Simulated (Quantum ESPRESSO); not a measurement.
**Electronic-structure run, with input and output: I**

I (1 atom in the cell), computed with Kohn-Sham DFT of a periodic cell, LDA, GBRV 1.5 LDA, no spin polarisation (Quantum ESPRESSO 7.5).

The structure derives from a Materials Project entry.

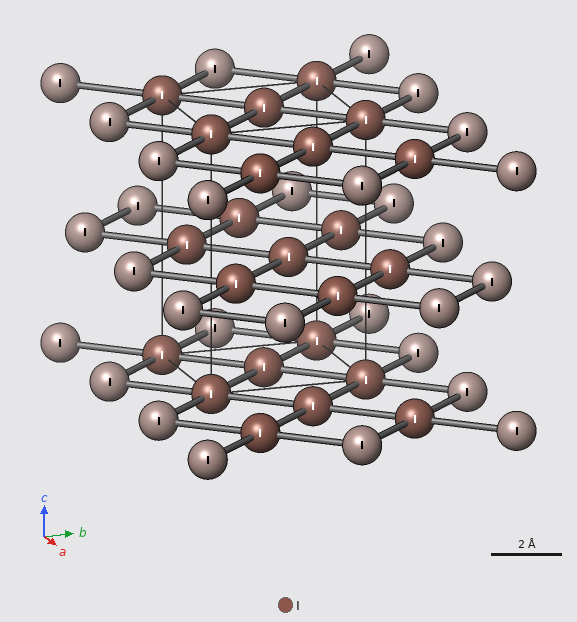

*The structure (ball-and-stick view of the cell 4 times as large as that of the calculation, set on its symmetry axes, repeated 2 × 1 × 1, seen slightly off an axis; neighbours outside the cell are drawn fainter). An atom can appear more than once, as a periodic image.*

### Results in brief

```csv
quantity,value
outcome,converged
space group (tolerance 0.01 Å),Fmmm (69)
electrons treated,7
free energy,−880.0953 eV
Fermi energy,3.572 eV
gap on the k-point mesh,none (metallic)
pressure,−2.36 GPa
largest force (length of the vector),under 0.001 eV/Å
hardware,"2 threads of AMD EPYC (Zen 3), 32 GiB of memory available, shared host"
wall time,33 s (CPU time 65 s)
peak memory,0.24 GiB
```

The cell holds an odd number of electrons but the run has no spin polarisation.

### The input
```
&CONTROL
  calculation = 'scf'
  prefix = 'pwscf'
  outdir = './tmp'
  pseudo_dir = './pseudo'
  tprnfor = .true.
  tstress = .true.
  disk_io = 'low'
/
&SYSTEM
  ibrav = 0
  celldm(1) = 8
  nat = 1
  ntyp = 1
  ecutwfc = 45
  ecutrho = 360
  nbnd = 9
  occupations = 'smearing'
  smearing = 'fd'
  degauss = 0.00367493
/
&ELECTRONS
  conv_thr = 2d-10
  electron_maxstep = 120
  mixing_beta = 0.5
/
ATOMIC_SPECIES
I    126.9045 i_lda_v1.uspp.F.UPF
CELL_PARAMETERS alat
  0.0000000000000   0.5587921196482   0.9235658801633
  0.5178429412519   0.0000000000000   0.9235658801633
  0.5178429412519   0.5587921196482   0.0000000000000
ATOMIC_POSITIONS crystal
I      0.0000000000    0.0000000000    0.0000000000
K_POINTS automatic
9 9 9 0 0 0
```

### File bands.in
```
&CONTROL
  calculation = 'bands'
  prefix = 'pwscf'
  outdir = './tmp'
  pseudo_dir = './pseudo'
  disk_io = 'low'
  verbosity = 'high'
/
&SYSTEM
  ibrav = 0
  celldm(1) = 8
  nat = 1
  ntyp = 1
  ecutwfc = 45
  ecutrho = 360
  nbnd = 9
  occupations = 'smearing'
  smearing = 'fd'
  degauss = 0.00367493
/
&ELECTRONS
  conv_thr = 1d-08
  electron_maxstep = 120
  mixing_beta = 0.5
  diago_full_acc = .true.
  startingwfc = 'random'
/
ATOMIC_SPECIES
I    126.9045 i_lda_v1.uspp.F.UPF
CELL_PARAMETERS alat
  0.0000000000000   0.5587921196482   0.9235658801633
  0.5178429412519   0.0000000000000   0.9235658801633
  0.5178429412519   0.5587921196482   0.0000000000000
ATOMIC_POSITIONS crystal
I      0.0000000000    0.0000000000    0.0000000000
K_POINTS crystal
60
 0.0000000000  0.0000000000  0.0000000000 1
 0.0833333333  0.0000000000  0.0833333333 1
 0.1666666667  0.0000000000  0.1666666667 1
 0.2500000000  0.0000000000  0.2500000000 1
 0.3333333333  0.0000000000  0.3333333333 1
 0.4166666667  0.0000000000  0.4166666667 1
 0.5000000000  0.0000000000  0.5000000000 1
 0.5000000000  0.1138942365  0.6138942365 1
 0.4438020179  0.1621574570  0.6059594749 1
 0.3876040358  0.2104206774  0.5980247132 1
 0.3314060537  0.2586838978  0.5900899515 1
 0.2752080716  0.3069471183  0.5821551898 1
 0.2190100894  0.3552103387  0.5742204281 1
 0.1628121073  0.4034735591  0.5662856665 1
 0.1066141252  0.4517367796  0.5583509048 1
 0.0504161431  0.5000000000  0.5504161431 1
 0.0000000000  0.5000000000  0.5000000000 1
 0.0000000000  0.4375000000  0.4375000000 1
 0.0000000000  0.3750000000  0.3750000000 1
 0.0000000000  0.3125000000  0.3125000000 1
 0.0000000000  0.2500000000  0.2500000000 1
 0.0000000000  0.1875000000  0.1875000000 1
 0.0000000000  0.1250000000  0.1250000000 1
 0.0000000000  0.0625000000  0.0625000000 1
 0.0000000000  0.0000000000  0.0000000000 1
 0.1250000000  0.1250000000  0.0000000000 1
 0.2500000000  0.2500000000  0.0000000000 1
 0.3750000000  0.3750000000  0.0000000000 1
 0.5000000000  0.5000000000  0.0000000000 1
 0.5642262653  0.5000000000  0.0642262653 1
 0.6284525305  0.5000000000  0.1284525305 1
 0.6926787958  0.5000000000  0.1926787958 1
 0.7569050611  0.5000000000  0.2569050611 1
 0.8211313263  0.5000000000  0.3211313263 1
 0.8853575916  0.5000000000  0.3853575916 1
 0.9495838569  0.5000000000  0.4495838569 1
 0.8622775204  0.3622775204  0.5000000000 1
 0.7415183469  0.2794830925  0.5379647455 1
 0.6207591735  0.1966886645  0.5759294910 1
 0.5000000000  0.1138942365  0.6138942365 1
 0.5000000000  0.8861057635  0.3861057635 1
 0.5000000000  0.8217548029  0.3217548029 1
 0.5000000000  0.7574038423  0.2574038423 1
 0.5000000000  0.6930528817  0.1930528817 1
 0.5000000000  0.6287019212  0.1287019212 1
 0.5000000000  0.5643509606  0.0643509606 1
 0.5000000000  0.5000000000  0.0000000000 1
 0.0000000000  0.5000000000  0.5000000000 1
 0.1377224796  0.6377224796  0.5000000000 1
 0.8622775204  0.3622775204  0.5000000000 1
 0.7415183469  0.2415183469  0.5000000000 1
 0.6207591735  0.1207591735  0.5000000000 1
 0.5000000000  0.0000000000  0.5000000000 1
 0.5000000000  0.5000000000  0.5000000000 1
 0.4166666667  0.4166666667  0.4166666667 1
 0.3333333333  0.3333333333  0.3333333333 1
 0.2500000000  0.2500000000  0.2500000000 1
 0.1666666667  0.1666666667  0.1666666667 1
 0.0833333333  0.0833333333  0.0833333333 1
 0.0000000000  0.0000000000  0.0000000000 1
```

Launch command:
```bash
OMP_NUM_THREADS=1 mpirun -n 2 pw.x -nk 2 -in pw.in > pw.out
OMP_NUM_THREADS=1 mpirun -n 2 pw.x -nk 2 -in bands.in > bands.out
```

### Log
```
This program is part of the open-source Quantum ESPRESSO suite
     for quantum simulation of materials; please cite
         "P. Giannozzi et al., J. Phys.:Condens. Matter 21 395502 (2009);
         "P. Giannozzi et al., J. Phys.:Condens. Matter 29 465901 (2017);
         "P. Giannozzi et al., J. Chem. Phys. 152 154105 (2020);
          URL
     in publications or presentations arising from this work. More details at

     Message from routine setup:
     using ibrav=0 with symmetry is DISCOURAGED, use correct ibrav instead

     K-points division:     npool     =       2
     Subspace diagonalization in iterative solution of the eigenvalue problem:
     a serial algorithm will be used

     G-vector sticks info
     --------------------
     sticks:   dense  smooth     PW     G-vecs:    dense   smooth      PW
     Sum        1403     699    221                31567    11145    1955

     Using Slab Decomposition

     bravais-lattice index     =            0
     lattice parameter (alat)  =       8.0000  a.u.
     unit-cell volume          =     273.6631 (a.u.)^3
     number of atoms/cell      =            1
     number of atomic types    =            1
     number of electrons       =         7.00
     number of Kohn-Sham states=            9
     kinetic-energy cutoff     =      45.0000  Ry
     charge density cutoff     =     360.0000  Ry
     scf convergence threshold =      2.0E-10
     mixing beta               =       0.5000
     number of iterations used =            8  plain     mixing
     Exchange-correlation= SLA  PZ   NOGX NOGC
                           (   1   1   0   0   0   0   0)

     celldm(1)=   8.000000  celldm(2)=   0.000000  celldm(3)=   0.000000
     celldm(4)=   0.000000  celldm(5)=   0.000000  celldm(6)=   0.000000

     crystal axes: (cart. coord. in units of alat)
               a(1) = (   0.000000   0.558792   0.923566 )
               a(2) = (   0.517843   0.000000   0.923566 )
               a(3) = (   0.517843   0.558792   0.000000 )

     reciprocal axes: (cart. coord. in units 2 pi/alat)
               b(1) = ( -0.965544  0.894787  0.541380 )
               b(2) = (  0.965544 -0.894787  0.541380 )
               b(3) = (  0.965544  0.894787 -0.541380 )

     PseudoPot. # 1 for I  read from file:
     i_lda_v1.uspp.F.UPF
     Pseudo is Ultrasoft + core correction, Zval =  7.0
     Generated by new atomic code, or converted to UPF format
     Using radial grid of  893 points,  6 beta functions with:
                l(1) =   0
                l(2) =   0
                l(3) =   1
                l(4) =   1
                l(5) =   2
                l(6) =   2
     Q(r) pseudized with  8 coefficients,  rinner =    1.500   1.500   1.500
                                                       1.500   1.500

     atomic species   valence    mass     pseudopotential
     I                 7.00   126.90450     I ( 1.00)

      8 Sym. Ops., with inversion, found

   Cartesian axes

     site n.     atom                  positions (alat units)
         1        I      tau(   1) = (   0.0000000   0.0000000   0.0000000  )

     number of k points=   125  Fermi-Dirac smearing, width (Ry)=  0.0037

     Number of k-points >= 100: set verbosity='high' to print them.

     Dense  grid:    31567 G-vectors     FFT dimensions: (  54,  54,  40)

     Smooth grid:    11145 G-vectors     FFT dimensions: (  40,  40,  27)

     Initial potential from superposition of free atoms

     starting charge       6.9999, renormalised to       7.0000
     Starting wfcs are    4 randomized atomic wfcs +    5 random wfcs

     Self-consistent Calculation

     iteration #  1     ecut=    45.00 Ry     beta= 0.50
     Davidson diagonalization with overlap
     ethr =  1.00E-02,  avg # of iterations =  6.4

     Threshold (ethr) on eigenvalues was too large:
     Diagonalizing with lowered threshold

     Davidson diagonalization with overlap
     ethr =  8.94E-05,  avg # of iterations =  3.8

     total energy              =     -64.68546970 Ry
     estimated scf accuracy    <       0.00619165 Ry

     iteration #  2     ecut=    45.00 Ry     beta= 0.50
     Davidson diagonalization with overlap
     ethr =  8.85E-05,  avg # of iterations =  1.0

     total energy              =     -64.68566771 Ry
     estimated scf accuracy    <       0.00059747 Ry

     iteration #  3     ecut=    45.00 Ry     beta= 0.50
     Davidson diagonalization with overlap
     ethr =  8.54E-06,  avg # of iterations =  3.4

     total energy              =     -64.68579166 Ry
     estimated scf accuracy    <       0.00001006 Ry

     iteration #  4     ecut=    45.00 Ry     beta= 0.50
     Davidson diagonalization with overlap
     ethr =  1.44E-07,  avg # of iterations =  4.5

     total energy              =     -64.68580906 Ry
     estimated scf accuracy    <       0.00000113 Ry

     iteration #  5     ecut=    45.00 Ry     beta= 0.50
     Davidson diagonalization with overlap
     ethr =  1.61E-08,  avg # of iterations =  1.1

     total energy              =     -64.68580911 Ry
     estimated scf accuracy    <          4.9E-09 Ry

     iteration #  6     ecut=    45.00 Ry     beta= 0.50
     Davidson diagonalization with overlap
     ethr =  6.96E-11,  avg # of iterations =  4.3

     total energy              =     -64.68580913 Ry
     estimated scf accuracy    <          3.1E-10 Ry

     iteration #  7     ecut=    45.00 Ry     beta= 0.50
     Davidson diagonalization with overlap
     ethr =  4.46E-12,  avg # of iterations =  2.5

     End of self-consistent calculation

     Number of k-points >= 100: set verbosity='high' to print the bands.

     the Fermi energy is     3.5725 ev

!    total energy              =     -64.68580913 Ry
     estimated scf accuracy    <          3.3E-11 Ry
     smearing contrib. (-TS)   =      -0.00038989 Ry
     internal energy E=F+TS    =     -64.68541924 Ry

     The total energy is F=E-TS. E is the sum of the following terms:
     one-electron contribution =       1.49350967 Ry
     hartree contribution      =       2.40496124 Ry
     xc contribution           =     -47.38082728 Ry
     ewald contribution        =     -21.20306287 Ry

     convergence has been achieved in   7 iterations

     Forces acting on atoms (cartesian axes, Ry/au):

     atom    1 type  1   force =     0.00000000    0.00000000    0.00000000

     Total force =     0.000000     Total SCF correction =     0.000000

     Computing stress (Cartesian axis) and pressure

          total   stress  (Ry/bohr**3)                   (kbar)     P=      -23.56
  -0.00018621   0.00000000  -0.00000000          -27.39        0.00       -0.00
   0.00000000  -0.00021701   0.00000000            0.00      -31.92        0.00
  -0.00000000   0.00000000  -0.00007721           -0.00        0.00      -11.36

=------------------------------------------------------------------------------=
   JOB DONE.
=------------------------------------------------------------------------------=
```

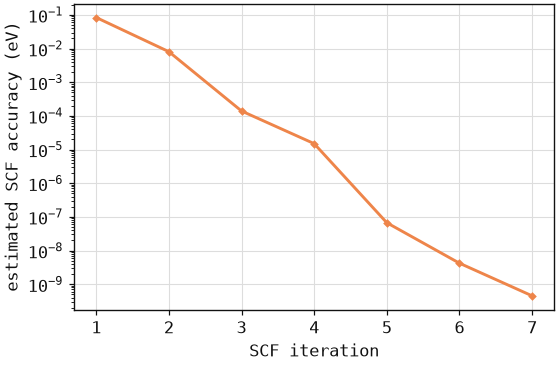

*Convergence of the self-consistent field: estimated SCF accuracy against the iteration.*

The field takes 7 iterations in all.
